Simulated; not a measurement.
**Run report: Ti, single-point calculation**

The run: single-point calculation of Ti (slab, 12 atoms in the cell). Method and program: DFT PBE+D3(BJ), scalar-relativistic, plane waves, PAW, no spin polarisation.

The structure derives from an entry of the Crystallography Open Database. It belongs to a series of runs on one base structure; here: the slab at its places in the relaxed adsorbed structure. Figures and captions count atoms from 1; the log counts them from 0 in places.

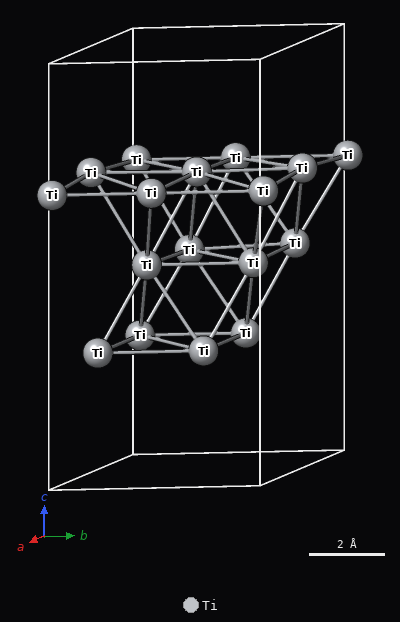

**Figure 1.** The structure (ball-and-stick view of the cell of the calculation, with the vacuum cut short, seen slightly off an axis).

### Input file
```yaml
crystal:
  lattice:
    - [5.7102790045, 0.0, 0.0]
    - [-2.8551395022, 4.9452466806, 0.0]
    - [0.0, 0.0, 24.4241232833]
  atoms:
    - { symbol: Ti, position: [0.3333333333, 0.1666666667, 0.3275450221] }
    - { symbol: Ti, position: [0.3333333333, 0.6666666667, 0.3275450221] }
    - { symbol: Ti, position: [0.8333333333, 0.1666666667, 0.3275450221] }
    - { symbol: Ti, position: [0.8333333333, 0.6666666667, 0.3275450221] }
    - { symbol: Ti, position: [0.667767668, 0.3316515934, 0.4185680237] }
    - { symbol: Ti, position: [0.6678002713, 0.8360753428, 0.4185822525] }
    - { symbol: Ti, position: [0.1705620477, 0.3352724208, 0.4158946721] }
    - { symbol: Ti, position: [0.1682497949, 0.8341146938, 0.4206725301] }
    - { symbol: Ti, position: [0.0124005429, 0.4908743566, 0.5116217498] }
    - { symbol: Ti, position: [0.0125374095, 0.0217050098, 0.5116364655] }
    - { symbol: Ti, position: [0.5140857575, 0.5070154046, 0.5156402351] }
    - { symbol: Ti, position: [0.5157661167, 0.0077061472, 0.5174172586] }
basis:
  ecutwfc: 420
kpoints:
  mp_grid: { grid: [4, 4, 1] }
hamiltonian:
  xc: pbe
  dispersion: d3bj
scf:
  occupations: { method: gaussian, width: 0.1 }
output:
  forces: true
  eigenvalues: true
  write_density: true
  volumetric_format: npy
efield:
  axis: 3
  dipole_correction: true
  ramp_width: 0.04
```

Hardware: 4 threads of Arm Neoverse V2, 24 GiB of memory available, shared host.

Launched with:
```bash
dft run input.yaml --threads 4 --pin off --max-ram 10240MiB --backend cpu --events-out ev --progress --plain --runs-dir out
```

### Output
```
Engine: dft, aarch64-unknown-linux-gnu
Pseudopotentials: kind: paw
Pseudopotential: Ti, paw, valence charge 12, recommended cutoff 420 eV (normal), Ti.paw
Functional definition: PBE
  parameter kappa = 0.804
  parameter beta = 0.06672455060314922
  exchange = pbe_x(kappa = kappa, mu = beta*pi^2/3)
  correlation = pbe_c(beta = beta)
Crystal: 12 atoms, lattice volume = 689.706 Å³
Basis set: ecut = 420 eV, 13533 PW (Γ), exchange–correlation on 80×80×360 points (8 copies of the dense FFT grid, shifted against one another)
Bands: 87, of which v1, the nominal top of the filled ones, is band 72 counted from 1 (71 counted from 0)
Symmetry: 1 space group operations
Space group: P1 (ITA 1), of the structure as read, at distance tolerance 8.8e-5 Å
k-points: 10 of 16 (time reversal used)
Non-local potential: Ti, projectors of the file, l = 0: 3, l = 1: 2, l = 2: 3, l = 3: 1
PAW form: soft (Blöchl's): semilocal exchange-correlation on the pseudo side does not see the compensation charge
PAW one-centre angular grid: Ti, 590 points (default); XC on 64 Gauss nodes
Initial density: superposition of atomic densities (neutral atoms: chi_scale 0, normalization atom), corrected by the library's trained network
Initial wavefunctions: pseudopotential atomic-orbital guess
Functional: x = pbe(κ = 0.804, μ = 0.2195149727645171), c = pbe(β = 0.06672455060314922)
SCF iter   1: F=—  HF=-29993.582332 eV  |F-HF|=—  |Δ(HF+E_count)|=         —  Δρ=4.92e-3  dr2=4.95e-1  ethr=1.77e-3  p=0.000 e·Å  D=4.26e-5 V/Å  ΔV_dip=-0.00 eV  dr2_dipole=8.93e-2  V_vac-E_F(+/−)=4.21/4.21 eV  ⟨swp⟩=8.9  Hψ=4178  notcnv=0
efield: sawtooth ramp at fractional position 0.9025 (placed from the atoms, in the widest stretch of the axis that holds none; the zero of the levels goes with the place), width 0.0400; the density the first Hamiltonian is built on has a dipole p = 0.000 e·Å; the dipole correction subtracts the counter field D = 4.26e-5 V/Å, which shifts the + side's vacuum level by -0.00 eV against the − side's; the planar-averaged density in the ramp window peaks in size at 7.5e-6 e/Å³
preconditioner: auto → LDOS  [metal: Δε(μ)=0.041 eV  Ē_g=2.131 eV  σ=0.100 eV  W_gap=0.23  n_scr=94 (ndim 8)  ℏωp=9.8 eV  f_vac=0.630  D(μ)=21.77/eV (n_scr^D=150)  β→1.0]
SCF iter   2: F=—  HF=-29993.574385 eV  |F-HF|=—  |Δ(HF+E_count)|=   7.95e-3  Δρ=2.81e-3  dr2=7.93e-2  ethr=3.44e-4  p=-0.014 e·Å  D=-3.77e-3 V/Å  ΔV_dip=0.09 eV  dr2_dipole=6.99e-3  V_vac-E_F(+/−)=4.59/4.50 eV  ⟨swp⟩=2.1  Hψ=1283  notcnv=0  defer=27
SCF iter   3: F=—  HF=-29993.567233 eV  |F-HF|=—  |Δ(HF+E_count)|=   7.15e-3  Δρ=6.83e-4  dr2=8.52e-3  ethr=5.51e-5  p=-0.007 e·Å  D=-1.80e-3 V/Å  ΔV_dip=0.04 eV  dr2_dipole=4.99e-4  V_vac-E_F(+/−)=4.55/4.50 eV  ⟨swp⟩=2.0  Hψ=1196  notcnv=0  defer=27
SCF iter   4: F=—  HF=-29993.567226 eV  |F-HF|=—  |Δ(HF+E_count)|=   7.11e-6  Δρ=3.00e-4  dr2=1.19e-3  ethr=5.92e-6  p=-0.008 e·Å  D=-2.12e-3 V/Å  ΔV_dip=0.05 eV  dr2_dipole=8.68e-7  V_vac-E_F(+/−)=4.59/4.54 eV  ⟨swp⟩=2.4  Hψ=1078  notcnv=0  defer=27
SCF iter   5: F=—  HF=-29993.567246 eV  |F-HF|=—  |Δ(HF+E_count)|=   2.00e-5  Δρ=9.75e-5  dr2=1.11e-4  ethr=8.27e-7  p=-0.008 e·Å  D=-2.10e-3 V/Å  ΔV_dip=0.05 eV  dr2_dipole=4.74e-6  V_vac-E_F(+/−)=4.61/4.55 eV  ⟨swp⟩=2.1  Hψ=1082  notcnv=0  defer=27
SCF iter   6: F=—  HF=-29993.567280 eV  |F-HF|=—  |Δ(HF+E_count)|=   3.41e-5  Δρ=4.99e-5  dr2=3.02e-5  ethr=7.74e-8  p=-0.008 e·Å  D=-2.06e-3 V/Å  ΔV_dip=0.05 eV  dr2_dipole=1.53e-7  V_vac-E_F(+/−)=4.61/4.56 eV  ⟨swp⟩=2.2  Hψ=1119  notcnv=0  defer=27
SCF iter   7: F=—  HF=-29993.567221 eV  |F-HF|=—  |Δ(HF+E_count)|=   5.91e-5  Δρ=1.21e-5  dr2=2.30e-6  ethr=2.10e-8  p=-0.008 e·Å  D=-2.06e-3 V/Å  ΔV_dip=0.05 eV  dr2_dipole=1.84e-7  V_vac-E_F(+/−)=4.62/4.57 eV  ⟨swp⟩=2.0  Hψ=1101  notcnv=0  defer=9
SCF iter   8: F=—  HF=-29993.567223 eV  |F-HF|=—  |Δ(HF+E_count)|=   1.62e-6  Δρ=4.97e-6  dr2=2.79e-7  ethr=1.59e-9  p=-0.008 e·Å  D=-2.06e-3 V/Å  ΔV_dip=0.05 eV  dr2_dipole=4.30e-10  V_vac-E_F(+/−)=4.62/4.57 eV  ⟨swp⟩=3.0  Hψ=1218  notcnv=0  defer=9
SCF iter   9: F=-29993.567223 eV  HF=-29993.567223 eV  |F-HF|=9.10e-8  |Δ(HF+E_count)|=   1.72e-7  Δρ=1.81e-6  dr2=3.26e-8  ethr=6.94e-11  p=-0.008 e·Å  D=-2.06e-3 V/Å  ΔV_dip=0.05 eV  dr2_dipole=1.12e-11  V_vac-E_F(+/−)=4.62/4.57 eV  ⟨swp⟩=15.1  Hψ=3880  notcnv=0
SCF 1 converged in 9 iterations: F = -29993.567223 eV  dr2 = 3.26e-8
  greatest PAW one-centre occupation: 0.999 electrons in one spin orbital (limit 2), on the Ti atom at site 6 (counted from 0), in its partial waves of l = 0
```

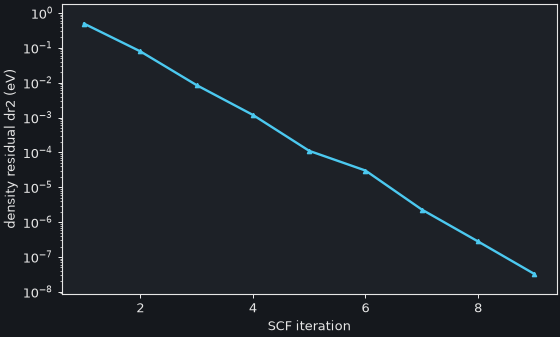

**Figure 2.** Convergence of the self-consistent field: density residual dr2 against the SCF iteration. The residual falls at every step.

```
SCF converged after 9 iterations
Free energy (F): -29993.567223 eV
Harris-Foulkes:  -29993.567223 eV  (|F-HF|=9.10e-8)
Internal energy: -29993.450059 eV  (E = F + TS)
E sigma→0 (E₀):  -29993.508641 eV
Entropy (-TS):   -0.117164 eV (-9.764 meV/atom)
Fermi energy:    0.937611 eV
Dipole field:    D = -0.002062 V/Å  (p = -0.007859 e·Å, saw-weighted, corrected)
Work function:   Φ+ = 4.6193 eV   Φ− = 4.5689 eV
Levels:          The Fermi level and band energies are counted from a zero that moves with the ramp; work functions are not
--- Per-component energies (eV) ---
  E_band       = -3662.587246
  E_kinetic    = 3276.354785
  E_local      = -153640.661181  (includes V_loc(G=0)·N_el)
  E_nonlocal   = 106.977629
  E_hartree    = 75056.087673
  E_xc         = -1165.342272
  E_vxc        = -1457.470206  (∫ρ·V_xc dr)
  E_paw        = -12576.635846  (= ΣΔE_a)
  E_vpaw       = -2059.973803  (= ΣTr[D̂ρ^β])
  E_aug_tail   = 0.001479  (compensation charges beyond the density's cutoff)
  E_efield     = 0.000008  (sawtooth field / dipole correction)
  E_vefield    = -0.017847  (∫n·V_field dr)
  E_ewald      = 58954.888898
  E_disp       = -5.121233  (pairwise vdW)
  E_smearing   = -0.117164  (= −TS)
  E_closure    = 0.000000  (closes the sum)
  Σ components = -29993.567223   (vs F -29993.567223, Δ=0.00e0)
--- Forces (eV/Å), atoms counted from 1 ---
  atom   1  Ti     0.09616213    -0.16794447    -0.12872597
  atom   2  Ti    -0.09654138     0.16781208    -0.12751154
  atom   3  Ti    -0.04979486    -0.02961519    -0.16483511
  atom   4  Ti     0.06772504     0.03916264     0.19082477
  atom   5  Ti    -0.01666551     0.05544510     0.38261961
  atom   6  Ti     0.04032584    -0.04227023     0.38016128
  atom   7  Ti     0.08714885     0.05160779     0.37906105
  atom   8  Ti     0.02408335     0.01435559     0.10417817
  atom   9  Ti    -0.13449384     0.13241536    -0.15974611
  atom  10  Ti     0.04704067    -0.18710978    -0.15930649
  atom  11  Ti    -0.09247751    -0.05301875    -0.48849843
  atom  12  Ti     0.02748279     0.01915754    -0.20822354
  max |Σ_I F_I| component: 4.42e-6 eV/Å
--- Band table (eV; the first three rows and the last of 10) ---
  k-point 0: bands = ["-55.8519", "-55.8139", "-55.7802", "-55.7135", "-55.7018", "-55.6900", "-55.6879", "-55.6388", "-55.5256", "-55.4519", "-55.4428", "-55.3937", "-32.4081", "-32.4073", "-32.3968", "-32.3561", "-32.3460", "-32.3379", "-32.3231", "-32.2451", "-32.2348", "-32.2323", "-32.1389", "-32.0750", "-32.0024", "-31.9730", "-31.9243", "-31.9029", "-31.8956", "-31.8942", "-31.8843", "-31.8761", "-31.8672", "-31.8566", "-31.8354", "-31.7432", "-31.7388", "-31.7379", "-31.6968", "-31.6856", "-31.6679", "-31.6649", "-31.5937", "-31.5923", "-31.5784", "-31.5707", "-31.4549", "-31.4495", "-4.7127", "-3.3332", "-2.1119", "-1.6319", "-1.6003", "-1.5919", "-1.4201", "-1.4038", "-1.3973", "-0.9803", "-0.9531", "-0.9526", "-0.7476", "-0.7280", "-0.7007", "-0.0392", "-0.0014", "0.0163", "0.7742", "0.8682", "1.1931", "1.1989", "1.2623", "1.4184", "1.5014", "1.5023", "1.5696", "1.6707", "1.6824", "1.7619", "1.8709", "1.8947", "1.9067", "1.9126", "1.9182", "1.9444", "1.9600", "2.1317", "2.1488"]
  k-point 1: bands = ["-55.8395", "-55.7984", "-55.7884", "-55.7218", "-55.7078", "-55.6922", "-55.6861", "-55.6448", "-55.5141", "-55.4563", "-55.4474", "-55.3961", "-32.3604", "-32.3516", "-32.3264", "-32.3037", "-32.3002", "-32.2928", "-32.2642", "-32.2130", "-32.2024", "-32.1907", "-32.1339", "-32.0946", "-32.0231", "-32.0081", "-31.9601", "-31.9491", "-31.9396", "-31.9327", "-31.8780", "-31.8699", "-31.8523", "-31.8489", "-31.8368", "-31.8164", "-31.7941", "-31.7623", "-31.7444", "-31.6692", "-31.6605", "-31.6501", "-31.6323", "-31.6160", "-31.5783", "-31.5656", "-31.5286", "-31.4709", "-4.2604", "-2.9012", "-1.9200", "-1.7010", "-1.4780", "-1.4012", "-1.3839", "-1.1885", "-1.1798", "-0.7420", "-0.6064", "-0.5775", "-0.5304", "-0.5029", "-0.4732", "0.0388", "0.0828", "0.1206", "0.6748", "0.8227", "0.9613", "1.0040", "1.0413", "1.0678", "1.2803", "1.3094", "1.3410", "1.4504", "1.5008", "1.5444", "1.5930", "1.6808", "1.7268", "1.7503", "1.8188", "1.9506", "1.9636", "2.0154", "2.0357"]
  k-point 2: bands = ["-55.8142", "-55.8095", "-55.7668", "-55.7518", "-55.7095", "-55.6930", "-55.6839", "-55.6514", "-55.4948", "-55.4720", "-55.4489", "-55.3981", "-32.2947", "-32.2838", "-32.2492", "-32.2415", "-32.2372", "-32.2261", "-32.1675", "-32.1563", "-32.1355", "-32.1313", "-32.0958", "-32.0850", "-32.0779", "-32.0696", "-32.0557", "-32.0335", "-32.0165", "-31.9977", "-31.9838", "-31.9018", "-31.8380", "-31.8267", "-31.8173", "-31.8103", "-31.7929", "-31.7805", "-31.7337", "-31.7172", "-31.7041", "-31.6695", "-31.6518", "-31.6348", "-31.6273", "-31.5719", "-31.5377", "-31.5004", "-3.1004", "-3.0931", "-1.9222", "-1.9079", "-1.1217", "-1.1071", "-0.9052", "-0.8533", "-0.8314", "-0.8190", "-0.1481", "-0.1136", "-0.0902", "-0.0780", "0.0273", "0.0975", "0.3652", "0.3923", "0.4394", "0.4681", "0.4890", "0.4992", "0.7002", "0.7335", "0.7620", "0.7888", "0.8998", "0.9348", "0.9507", "1.0696", "1.1303", "1.3561", "1.5492", "1.5880", "1.6639", "1.7463", "1.8031", "1.8718", "2.1994"]
  k-point 9: bands = ["-55.8144", "-55.8093", "-55.7667", "-55.7518", "-55.7094", "-55.6930", "-55.6839", "-55.6514", "-55.4947", "-55.4721", "-55.4488", "-55.3981", "-32.2947", "-32.2837", "-32.2493", "-32.2414", "-32.2372", "-32.2262", "-32.1675", "-32.1562", "-32.1355", "-32.1313", "-32.0963", "-32.0850", "-32.0775", "-32.0694", "-32.0557", "-32.0335", "-32.0167", "-31.9976", "-31.9839", "-31.9017", "-31.8379", "-31.8267", "-31.8173", "-31.8104", "-31.7930", "-31.7805", "-31.7336", "-31.7174", "-31.7040", "-31.6696", "-31.6517", "-31.6347", "-31.6273", "-31.5719", "-31.5377", "-31.5004", "-3.1004", "-3.0931", "-1.9222", "-1.9079", "-1.1218", "-1.1070", "-0.9053", "-0.8532", "-0.8314", "-0.8191", "-0.1483", "-0.1133", "-0.0903", "-0.0779", "0.0274", "0.0973", "0.3653", "0.3922", "0.4390", "0.4680", "0.4891", "0.4997", "0.6996", "0.7340", "0.7620", "0.7887", "0.8990", "0.9345", "0.9514", "1.0694", "1.1302", "1.3563", "1.5484", "1.5882", "1.6636", "1.7473", "1.8033", "1.8716", "2.1997"]
```

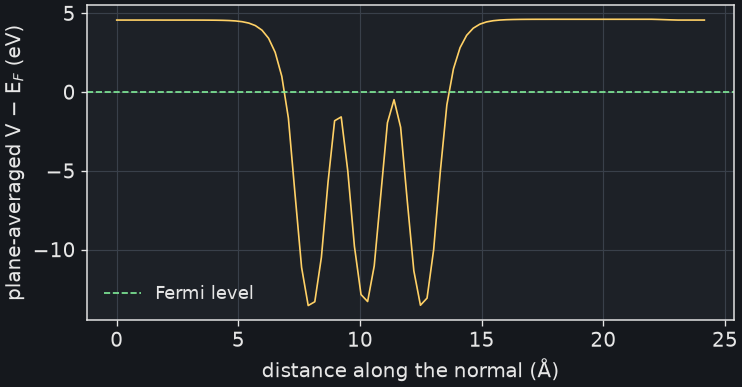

**Figure 3.** Plane average of the electrostatic potential energy of an electron across the cell, from the Fermi level. The vacuum level lies 4.62 eV above the Fermi level on the upper side and 4.57 eV on the lower.

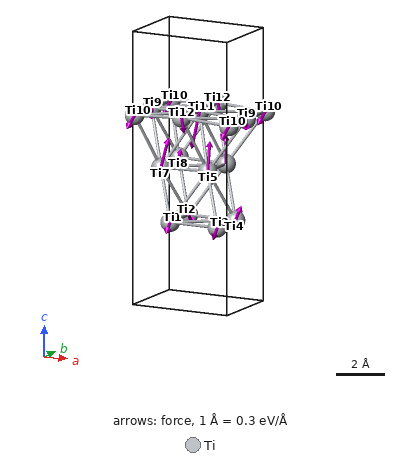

**Figure 4.** Forces on the atoms as pink arrows (ball-and-stick view of the cell of the calculation, with the vacuum cut short, seen slightly off an axis; atoms are numbered from 1 in the order of the input). The largest act on Ti11 (0.50 eV/Å); Ti5, Ti7 (0.39 eV/Å); Ti6 (0.38 eV/Å); Ti9, Ti10 (0.25 eV/Å), among others. The geometry is not a stationary point of this energy.

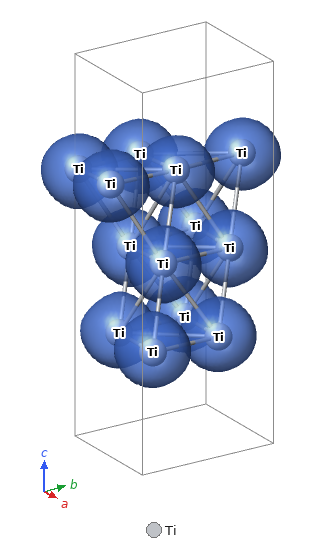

**Figure 5.** Isosurface of the valence electron density at 0.3 e/Å³ (blue), seen slightly off an axis. Sticks mark near contacts. At this value the density breaks into separate islands; it holds about 80 % of the electrons treated as valence (semicore included). It is pinched off along the Ti–Ti (2.68 Å), Ti–Ti (2.73 Å), Ti–Ti (2.77 Å) and Ti–Ti (2.81 Å) contacts. On the grid the lowest density along these lines, outside the cores, is 0.24 e/Å³ (Ti–Ti, 2.68 Å), 0.24 e/Å³ (Ti–Ti, 2.73 Å), 0.23 e/Å³ (Ti–Ti, 2.77 Å) and 0.22 e/Å³ (Ti–Ti, 2.81 Å). The plotted fields are those of the smooth pseudo-waves, so they aren't physical inside the PAW spheres.

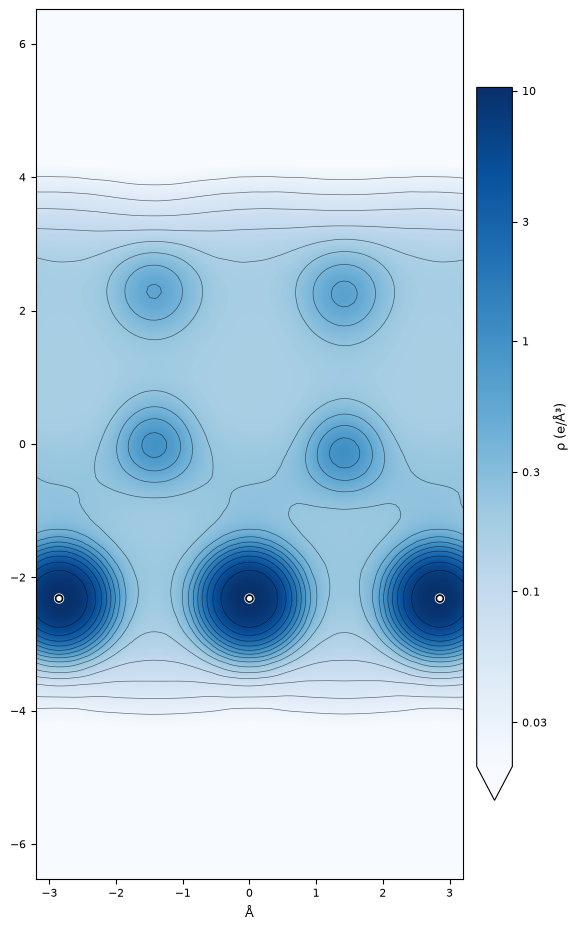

**Figure 6.** Valence electron density on the (100) plane of the calculation cell, a cut from vacuum to vacuum. Circles mark the nuclei in the plane (Ti). The section cuts through Ti sites. Ti–Ti (2.86 Å): ρ at the midpoint is about 0.2 e/Å³. The density dies away to nearly zero in the vacuum.

### Key numbers

- outcome: converged
- electrons treated: 144
- free energy: −29993.5672 eV
- work function, top face: 4.62 eV
- work function, bottom face: 4.57 eV
- Fermi energy: 0.938 eV
- gap on the k-point mesh: none (metallic)
- work function (upper face): 4.62 eV
- largest force (length of the vector): 0.500 eV/Å
- wall time: 12 s (CPU time 48 s)
- peak memory: 1.5 GiB
